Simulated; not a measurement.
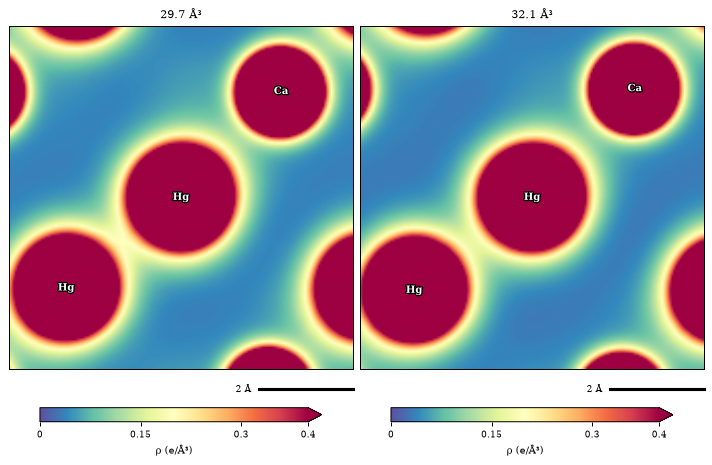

CaHg2. The valence pseudo-density of cells scaled evenly to different volumes (given per atom above each panel), on the (111) plane of each (indices in the axes of the cell below), at one length scale and on one colour scale.

A structure from a database of computed crystals, not necessarily the ambient phase.

Method: Kohn-Sham DFT of a periodic cell, PBE, built-in PAW.

In a PAW calculation such maps are meaningful between the atoms, not at the nuclei.

The largest cell:

```xyz
3
Lattice="5.5118 0.0000 0.0000 -2.7559 4.7734 0.0000 0.0000 0.0000 3.6603" Properties=species:S:1:pos:R:3 pbc="T T T"
Hg    0.0000    3.1823    0.1946
Hg    2.7559    1.5911    3.4657
Ca    0.0000    0.0000    0.0000
```

| volume (Å³/atom) | Ca–Hg contact in the plane (Å) | ρ at its midpoint (e/Å³) | pressure (GPa) | 
| --- | --- | --- | --- |
| 29.68 | 3.106 | 0.151 | 0.7 | 
| 31.50 | 3.168 | ? | ? | 
| 32.10 | 3.188 | 0.134 | −1.0 | 

### What values belong in the row with question marks?

Over the known rows ln ρ falls by 1.46 per Å of Ca–Hg distance (the line through the two), which gives 0.138 e/Å³ at 3.168 Å; the calculation gives 0.138 e/Å³. For the pressure, a straight line in volume between the neighbouring rows gives −0.6 GPa; the calculation gives −0.7.

Timing: 3 timed runs behind this (PBE single point; inputs of 3 atoms) needed 2 to 2.3 s of wall time each, on 2 threads of Intel Xeon 6975P-C (Granite Rapids). Launch command: `dft run input.yaml --threads 2 --pin off --max-ram 5120MiB --backend cpu --events-out ev --progress --plain --runs-dir out`. The hosts were shared with other jobs. The program was a development build.
